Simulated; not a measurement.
CdHgTe2: geometry relaxation (part 1 of 2)

The run: geometry relaxation of CdHgTe2 (R3m, 4 atoms in the cell). Method and program: DFT PBEsol, scalar-relativistic, plane waves, PAW, no spin polarisation.

The structure derives from a Materials Project entry.

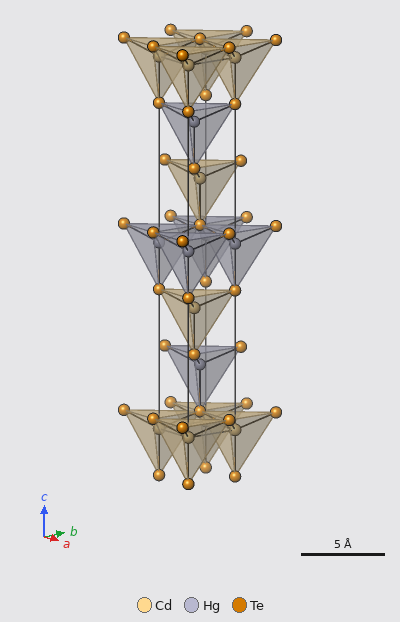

**Figure 1.** The starting structure (polyhedral view of the cell 3 times as large as that of the calculation, set on its symmetry axes, seen slightly off an axis; polyhedra are completed across the faces of the cell).

**Input**
```yaml
crystal:
  lattice:
    - [2.3236307016, 1.3415488111, 7.5833531998]
    - [-2.3236307016, 1.3415488111, 7.5833531998]
    - [0.0, -2.6830976221, 7.5833531998]
  atoms:
    - { symbol: Cd, position: [0.99982653, 0.99982653, 0.99982653] }
    - { symbol: Hg, position: [0.50000908, 0.50000908, 0.50000908] }
    - { symbol: Te, position: [0.12481884, 0.12481884, 0.12481884] }
    - { symbol: Te, position: [0.62534555, 0.62534555, 0.62534555] }
basis:
  ecutwfc: 420
  ecutrho_ratio: 4
kpoints:
  mp_grid: { grid: [8, 8, 8] }
hamiltonian:
  xc: pbesol
scf:
  occupations: { method: gaussian, width: 0.05 }
output:
  forces: true
  stress: true
  eigenvalues: true
relax:
  f_tol: 0.01
  max_steps: 60
  cell: { stress_tol: 0.04 }
```

Run on 4 threads of Arm Neoverse V2, 24 GiB of memory available, shared host.

Launched with:
```bash
dft run input.yaml --threads 4 --pin off --max-ram 9216MiB --backend cpu --events-out ev --progress --plain --runs-dir out
```

**Log**
```
basis.fft_grid_basis auto: the FFT boxes are laid along the combinations [[1, 0, -1], [0, 1, -1], [0, 0, 1]] of the cell's own vectors, 4.647, 4.647 and 8.044 Å long. The dense box has 32×32×54 points. Along the cell's own vectors, as sized, it would have 54×54×54, 2.85 times as many. Of the 6 symmetry operations that the crystal satisfies within crystal.symmetry.tolerance (time reversal apart; of a slab, those that keep its plane) the dense box along the cell's own vectors carries 6, and the one as laid loses 4 of those. basis.fft_grid_basis: typed keeps the cell's own vectors: state it where this run's energies or levels are differenced outside the engine with another run's, or held beside a run that keeps those vectors.
Engine: dft, aarch64-unknown-linux-gnu
Pseudopotentials: kind: paw
Pseudopotential: Cd, paw, valence charge 20, recommended cutoff 420 eV (normal), Cd.paw
Pseudopotential: Hg, paw, valence charge 20, recommended cutoff 420 eV (normal), Hg.paw
Pseudopotential: Te, paw, valence charge 16, recommended cutoff 420 eV (normal), Te.paw
Functional definition: PBEsol
  exchange = pbesol_x
  correlation = pbesol_c
Crystal: 4 atoms, lattice volume = 141.836 Å³
Basis set: ecut = 420 eV, 2791 PW (Γ), FFT grids on a1−a3, a2−a3, a3, exchange–correlation on 64×64×108 points (8 copies of the dense FFT grid, shifted against one another)
Bands: 44, of which v1, the nominal top of the filled ones, is band 36 counted from 1 (35 counted from 0)
Symmetry: 6 space group operations
Space group: R3m (ITA 160), of the structure as read, at distance tolerance 5.2e-5 Å
k-points: 65 of 512 (time reversal used)
Non-local potential: Cd, projectors of the file, l = 0: 3, l = 1: 2, l = 2: 2, l = 3: 1
Non-local potential: Hg, projectors of the file, l = 0: 3, l = 1: 2, l = 2: 2, l = 3: 1
Non-local potential: Te, projectors of the file, l = 0: 2, l = 1: 2, l = 2: 2, l = 3: 2
PAW form: soft (Blöchl's): semilocal exchange-correlation on the pseudo side does not see the compensation charge
PAW frozen core: Cd, regenerated for the run's functional, and the local potential with it (the file was generated under x = pbe(κ = 0.804, μ = 0.2195149727645171), c = pbe(β = 0.06672455060314922))
PAW frozen core: Hg, regenerated for the run's functional, and the local potential with it (the file was generated under x = pbe(κ = 0.804, μ = 0.2195149727645171), c = pbe(β = 0.06672455060314922))
PAW frozen core: Te, regenerated for the run's functional, and the local potential with it (the file was generated under x = pbe(κ = 0.804, μ = 0.2195149727645171), c = pbe(β = 0.06672455060314922))
PAW one-centre angular grid: Cd, 590 points (default); XC on 64 Gauss nodes
PAW one-centre angular grid: Hg, 590 points (default); XC on 64 Gauss nodes
PAW one-centre angular grid: Te, 590 points (default); XC on 64 Gauss nodes
Initial density: superposition of atomic densities (neutral atoms: chi_scale 0, normalization atom), corrected by the library's trained network
Initial wavefunctions: pseudopotential atomic-orbital guess
Functional: x = pbesol(κ = 0.804, μ = 0.12345679012345678), c = pbesol(β = 0.046)
SCF iter   1: F=—  HF=-35656.132815 eV  |F-HF|=—  |Δ(HF+E_count)|=         —  Δρ=3.16e-3  dr2=1.99e-2  ethr=1.77e-3  ⟨swp⟩=7.4  Hψ=11630  notcnv=0  defer=23
preconditioner: auto → Resta (q_TF=auto, 2.437 Å⁻¹)  ε∞=4.1  [insulator: Δε(μ)=0.386 eV  Ē_g=10.709 eV  σ=0.050 eV  W_gap=0.71  n_scr=28 (ndim 8)  ℏωp=18.7 eV  f_vac=0.200  D(μ)=0.16/eV (n_scr^D=0)  ε∞_Penn≈4.1]
SCF iter   2: F=—  HF=-35656.127909 eV  |F-HF|=—  |Δ(HF+E_count)|=   4.91e-3  Δρ=1.47e-3  dr2=5.49e-3  ethr=2.76e-5  ⟨swp⟩=2.0  Hψ=4718  notcnv=0  defer=121
SCF iter   3: F=—  HF=-35656.127338 eV  |F-HF|=—  |Δ(HF+E_count)|=   5.70e-4  Δρ=3.48e-4  dr2=3.02e-4  ethr=7.62e-6  ⟨swp⟩=2.0  Hψ=3955  notcnv=0  defer=121
SCF iter   4: F=—  HF=-35656.127536 eV  |F-HF|=—  |Δ(HF+E_count)|=   1.98e-4  Δρ=1.76e-4  dr2=8.24e-5  ethr=4.20e-7  ⟨swp⟩=2.0  Hψ=4496  notcnv=0  defer=121
SCF iter   5: F=—  HF=-35656.127636 eV  |F-HF|=—  |Δ(HF+E_count)|=   9.98e-5  Δρ=7.28e-5  dr2=1.16e-5  ethr=1.14e-7  ⟨swp⟩=2.0  Hψ=3872  notcnv=0  defer=121
SCF iter   6: F=—  HF=-35656.127655 eV  |F-HF|=—  |Δ(HF+E_count)|=   1.84e-5  Δρ=2.26e-5  dr2=8.09e-7  ethr=1.61e-8  ⟨swp⟩=2.0  Hψ=3872  notcnv=0  defer=121
SCF iter   7: F=-35656.127656 eV  HF=-35656.127656 eV  |F-HF|=4.08e-8  |Δ(HF+E_count)|=   1.11e-6  Δρ=4.93e-6  dr2=5.36e-8  ethr=1.39e-10  ⟨swp⟩=9.3  Hψ=14382  notcnv=0
SCF 1 converged in 7 iterations: F = -35656.127656 eV  dr2 = 5.36e-8
  greatest PAW one-centre occupation: 1.000 electrons in one spin orbital (limit 2), on the Cd atom at site 0 (counted from 0), in its partial waves of l = 0
relax step   1: F+E_penalty+E_count = -35656.12765571 eV  Δ(F+E_penalty+E_count) = +0.000e0 eV  max|allowed force component| = 1.063e-2 eV/Å  Δτ_max = 0.0000 Å  P = -1.245 GPa  Ω = 141.836 Å³  (7 SCF iters, dr2 threshold 1.00e-7 eV, accepted)
Crystal: 4 atoms, lattice volume = 134.939 Å³
Basis set: ecut = 420 eV, 2683 PW (Γ), FFT grids on a1−a3, a2−a3, a3, exchange–correlation on 64×64×108 points (8 copies of the dense FFT grid, shifted against one another)
Initial density: handed on by an earlier stage of this run
Initial wavefunctions: those handed on with the density
iter 1 solved again at ethr=1.24e-5 eV; its pass at ethr=3.10e-3 eV (dr2=8.90e-3 eV) is discarded
SCF iter   1: F=—  HF=-35656.144102 eV  |F-HF|=—  |Δ(HF+E_count)|=         —  Δρ=1.63e-3  dr2=9.64e-3  ethr=1.24e-5  ⟨swp⟩=2.2  Hψ=14398  notcnv=0
preconditioner: auto → Resta (q_TF=auto, 2.457 Å⁻¹)  ε∞=4.1  [insulator: Δε(μ)=0.465 eV  Ē_g=10.931 eV  σ=0.050 eV  W_gap=0.68  n_scr=28 (ndim 8)  ℏωp=19.2 eV  f_vac=0.174  D(μ)=0.15/eV (n_scr^D=0)  ε∞_Penn≈4.1]
SCF iter   2: F=—  HF=-35656.141860 eV  |F-HF|=—  |Δ(HF+E_count)|=   2.24e-3  Δρ=6.39e-4  dr2=1.32e-3  ethr=1.24e-5  ⟨swp⟩=2.0  Hψ=3548  notcnv=0
SCF iter   3: F=—  HF=-35656.141545 eV  |F-HF|=—  |Δ(HF+E_count)|=   3.15e-4  Δρ=2.30e-4  dr2=1.48e-4  ethr=1.84e-6  ⟨swp⟩=2.0  Hψ=3122  notcnv=0
SCF iter   4: F=—  HF=-35656.141533 eV  |F-HF|=—  |Δ(HF+E_count)|=   1.18e-5  Δρ=6.32e-5  dr2=1.05e-5  ethr=2.05e-7  ⟨swp⟩=2.0  Hψ=3991  notcnv=0
SCF iter   5: F=—  HF=-35656.141538 eV  |F-HF|=—  |Δ(HF+E_count)|=   4.91e-6  Δρ=2.96e-5  dr2=1.59e-6  ethr=1.46e-8  ⟨swp⟩=2.0  Hψ=3989  notcnv=0
SCF iter   6: F=-35656.141539 eV  HF=-35656.141539 eV  |F-HF|=1.41e-7  |Δ(HF+E_count)|=   9.56e-7  Δρ=9.83e-6  dr2=1.47e-7  ethr=5.56e-10  ⟨swp⟩=7.3  Hψ=12486  notcnv=0
SCF 2 converged in 6 iterations: F = -35656.141539 eV  dr2 = 1.47e-7
relax step   2: F+E_penalty+E_count = -35656.14153896 eV  Δ(F+E_penalty+E_count) = -1.388e-2 eV  max|allowed force component| = 2.493e-2 eV/Å  Δτ_max = 0.0037 Å  P = +0.758 GPa  Ω = 134.939 Å³  energy of the carried Pulay correction = +1.236e-3 eV  (6 SCF iters, dr2 threshold 4.00e-7 eV, accepted)
Crystal: 4 atoms, lattice volume = 137.461 Å³
Basis set: ecut = 420 eV, 2713 PW (Γ), FFT grids on a1−a3, a2−a3, a3, exchange–correlation on 64×64×108 points (8 copies of the dense FFT grid, shifted against one another)
iter 1 solved again at ethr=2.03e-6 eV; its pass at ethr=3.10e-3 eV (dr2=1.46e-3 eV) is discarded
SCF iter   1: F=—  HF=-35656.147044 eV  |F-HF|=—  |Δ(HF+E_count)|=         —  Δρ=6.43e-4  dr2=1.60e-3  ethr=2.03e-6  ⟨swp⟩=2.0  Hψ=13485  notcnv=0
preconditioner: auto → Resta (q_TF=auto, 2.450 Å⁻¹)  ε∞=4.1  [insulator: Δε(μ)=0.434 eV  Ē_g=10.870 eV  σ=0.050 eV  W_gap=0.71  n_scr=28 (ndim 8)  ℏωp=19.0 eV  f_vac=0.184  D(μ)=0.15/eV (n_scr^D=0)  ε∞_Penn≈4.1]
SCF iter   2: F=—  HF=-35656.146665 eV  |F-HF|=—  |Δ(HF+E_count)|=   3.79e-4  Δρ=2.48e-4  dr2=2.15e-4  ethr=2.03e-6  ⟨swp⟩=2.0  Hψ=3553  notcnv=0
SCF iter   3: F=—  HF=-35656.146610 eV  |F-HF|=—  |Δ(HF+E_count)|=   5.45e-5  Δρ=9.07e-5  dr2=2.38e-5  ethr=2.99e-7  ⟨swp⟩=2.0  Hψ=3158  notcnv=0
SCF iter   4: F=—  HF=-35656.146608 eV  |F-HF|=—  |Δ(HF+E_count)|=   2.36e-6  Δρ=2.39e-5  dr2=1.60e-6  ethr=3.31e-8  ⟨swp⟩=2.0  Hψ=3909  notcnv=0
SCF iter   5: F=-35656.146609 eV  HF=-35656.146609 eV  |F-HF|=8.26e-8  |Δ(HF+E_count)|=   7.54e-7  Δρ=1.16e-5  dr2=2.22e-7  ethr=5.56e-10  ⟨swp⟩=7.2  Hψ=12665  notcnv=0
SCF 3 converged in 5 iterations: F = -35656.146609 eV  dr2 = 2.22e-7
relax step   3: F+E_penalty+E_count = -35656.14660895 eV  Δ(F+E_penalty+E_count) = -5.070e-3 eV  max|allowed force component| = 7.964e-3 eV/Å  Δτ_max = 0.0034 Å  P = -0.048 GPa  Ω = 137.461 Å³  energy of the carried Pulay correction = +7.772e-4 eV  (5 SCF iters, dr2 threshold 4.00e-7 eV, accepted)
Crystal: 4 atoms, lattice volume = 137.316 Å³
iter 1 solved again at ethr=1.79e-8 eV; its pass at ethr=3.10e-3 eV (dr2=1.29e-5 eV) is discarded
SCF iter   1: F=—  HF=-35656.146654 eV  |F-HF|=—  |Δ(HF+E_count)|=         —  Δρ=6.33e-5  dr2=1.42e-5  ethr=1.79e-8  ⟨swp⟩=2.8  Hψ=12952  notcnv=0
preconditioner: auto → Resta (q_TF=auto, 2.450 Å⁻¹)  ε∞=4.1  [insulator: Δε(μ)=0.438 eV  Ē_g=10.868 eV  σ=0.050 eV  W_gap=0.70  n_scr=28 (ndim 8)  ℏωp=19.0 eV  f_vac=0.182  D(μ)=0.15/eV (n_scr^D=0)  ε∞_Penn≈4.1]
SCF iter   2: F=—  HF=-35656.146666 eV  |F-HF|=—  |Δ(HF+E_count)|=   1.20e-5  Δρ=2.77e-5  dr2=2.24e-6  ethr=1.79e-8  ⟨swp⟩=2.0  Hψ=3569  notcnv=0
SCF iter   3: F=—  HF=-35656.146665 eV  |F-HF|=—  |Δ(HF+E_count)|=   7.77e-7  Δρ=9.08e-6  dr2=1.94e-7  ethr=3.11e-9  ⟨swp⟩=2.2  Hψ=3458  notcnv=0
SCF iter   4: F=—  HF=-35656.146665 eV  |F-HF|=—  |Δ(HF+E_count)|=   4.03e-8  Δρ=2.21e-6  dr2=1.05e-8  ethr=2.69e-10  ⟨swp⟩=2.0  Hψ=3868  notcnv=0
SCF iter   5: F=-35656.146665 eV  HF=-35656.146665 eV  |F-HF|=2.55e-10  |Δ(HF+E_count)|=  4.37e-10  Δρ=6.58e-7  dr2=9.01e-10  ethr=9.38e-12  ⟨swp⟩=5.4  Hψ=9707  notcnv=0
SCF 4 converged in 5 iterations: F = -35656.146665 eV  dr2 = 9.01e-10
relax step   4: F+E_penalty+E_count = -35656.14666527 eV  Δ(F+E_penalty+E_count) = -5.632e-5 eV  max|allowed force component| = 2.950e-3 eV/Å  Δτ_max = 0.0016 Å  P = -0.003 GPa  Ω = 137.316 Å³  energy of the carried Pulay correction = +8.034e-4 eV  (5 SCF iters, dr2 threshold 6.75e-9 eV, accepted)
Initial wavefunctions: pseudopotential atomic-orbital guess (no wavefunctions were taken with the density)
iter 1 solved again at ethr=3.62e-7 eV; its pass at ethr=3.10e-3 eV (dr2=2.61e-4 eV) is discarded
SCF iter   1: F=—  HF=-35656.145806 eV  |F-HF|=—  |Δ(HF+E_count)|=         —  Δρ=5.20e-5  dr2=6.21e-7  ethr=3.62e-7  ⟨swp⟩=3.3  Hψ=19067  notcnv=0
preconditioner: auto → Resta (q_TF=auto, 2.450 Å⁻¹)  ε∞=4.1  [insulator: Δε(μ)=0.438 eV  Ē_g=10.869 eV  σ=0.050 eV  W_gap=0.70  n_scr=28 (ndim 8)  ℏωp=19.0 eV  f_vac=0.182  D(μ)=0.15/eV (n_scr^D=0)  ε∞_Penn≈4.1]
SCF iter   2: F=—  HF=-35656.145827 eV  |F-HF|=—  |Δ(HF+E_count)|=   2.14e-5  Δρ=2.50e-5  dr2=1.45e-7  ethr=8.63e-10  ⟨swp⟩=2.6  Hψ=5193  notcnv=0
SCF iter   3: F=—  HF=-35656.145828 eV  |F-HF|=—  |Δ(HF+E_count)|=   1.18e-7  Δρ=5.20e-6  dr2=7.25e-9  ethr=2.01e-10  ⟨swp⟩=2.0  Hψ=4947  notcnv=0
SCF iter   4: F=—  HF=-35656.145828 eV  |F-HF|=—  |Δ(HF+E_count)|=   5.03e-9  Δρ=6.15e-7  dr2=2.36e-10  ethr=1.01e-11  ⟨swp⟩=2.0  Hψ=5070  notcnv=0
SCF iter   5: F=—  HF=-35656.145828 eV  |F-HF|=—  |Δ(HF+E_count)|=  8.00e-11  Δρ=1.63e-7  dr2=3.12e-11  ethr=1.00e-12  ⟨swp⟩=7.7  Hψ=13519  notcnv=0
SCF iter   6: F=-35656.145828 eV  HF=-35656.145828 eV  |F-HF|=2.18e-11  |Δ(HF+E_count)|=  7.28e-12  Δρ=4.03e-8  dr2=4.07e-12  ethr=1.00e-12  ⟨swp⟩=6.0  Hψ=11666  notcnv=0
SCF 5 converged in 6 iterations: F = -35656.145828 eV  dr2 = 4.07e-12
relax step   5: F+E_penalty+E_count = -35656.14582761 eV  Δ(F+E_penalty+E_count) = +8.377e-4 eV  max|allowed force component| = 2.963e-3 eV/Å  Δτ_max = 0.0000 Å  P = -0.001 GPa  Ω = 137.316 Å³  stress off target by 1.49e-3 GPa  SCF on the basis re-selected at this cell (its energy is not comparable with the rows above)  (6 SCF iters)
```

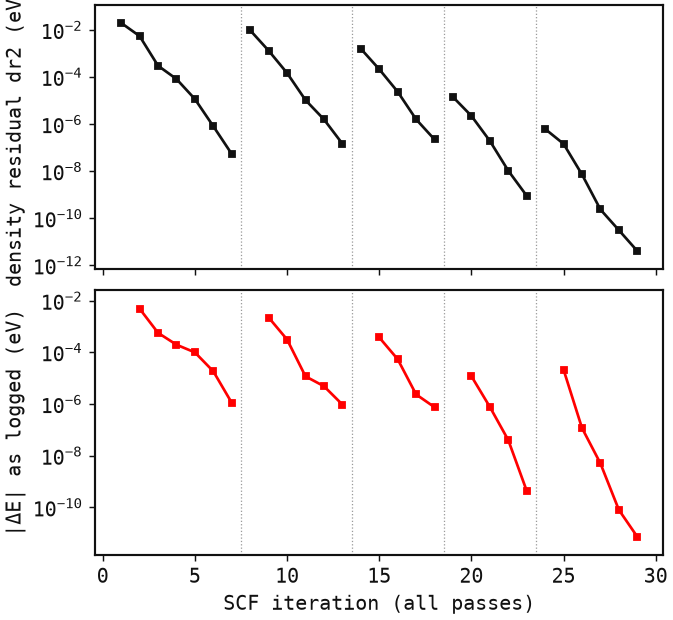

**Figure 2.** Convergence of the self-consistent field: density residual dr2 and size of the energy change against the SCF iteration. The dotted lines part the SCF passes of the relaxation: geometry steps, rejected trials and re-solves on a re-selected basis. The 5 passes take 5 to 7 iterations each, 29 in all.

Cost: the PBEsol cell relaxation behind this (4 atoms in its input) needed 45 s on 4 threads of Arm Neoverse V2. The machine was shared with other jobs. The program was a development build.
